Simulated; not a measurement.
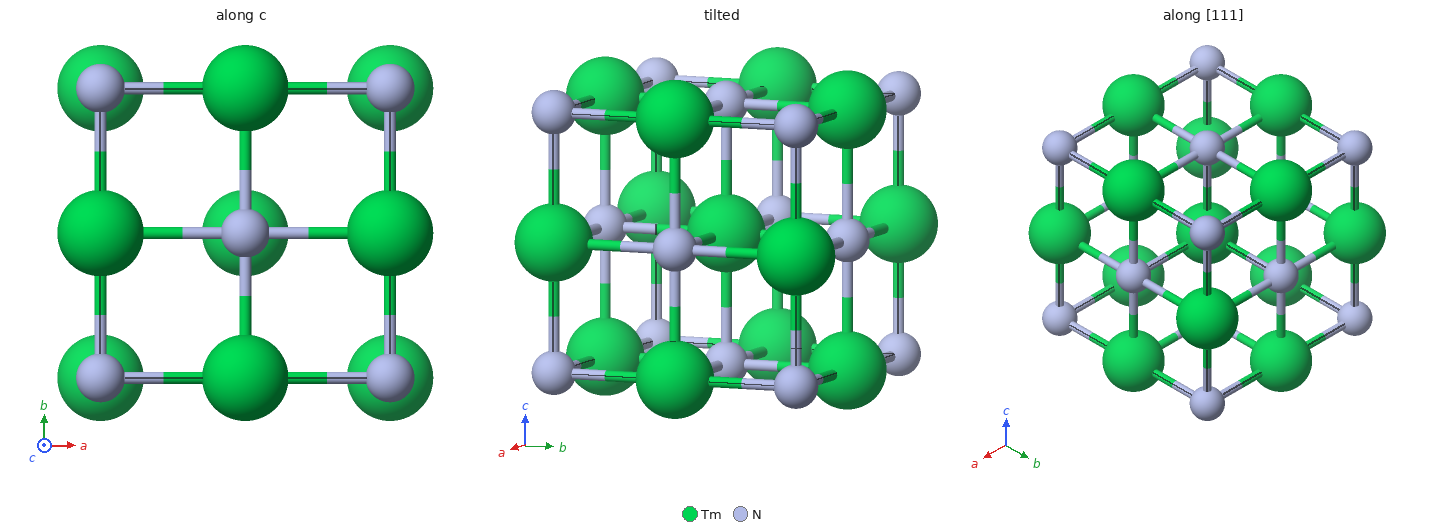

An orthographic ball-and-stick view of the structure, along the c axis, slightly off an axis and along [111]. The conventional unit cell is outlined; an atom on or near a face, edge or corner is repeated at each equivalent position.

The lattice constants are a = 4.786 Å, b = 4.786 Å, c = 4.786 Å, α = 90.00°, β = 90.00°, γ = 90.00°.

What ratio of elements does the structure have?

Answer. TmN. The cell holds 4 Tm, 4 N, counting shared atoms by their share.

Which known structure type is this?

Answer. Rock salt (NaCl type).

What lies around Tm?

Answer. Each Tm has six N in an octahedral arrangement at about 2.4 Å.

Starting structure: a structure listed in the Materials Project. Earlier steps of the study may have refined or changed the cell and positions. It went into a calculation with the program.

The run behind this (2 atoms in its input) took 2.9 min of wall time on one thread (processor not recorded). The program was a development build.
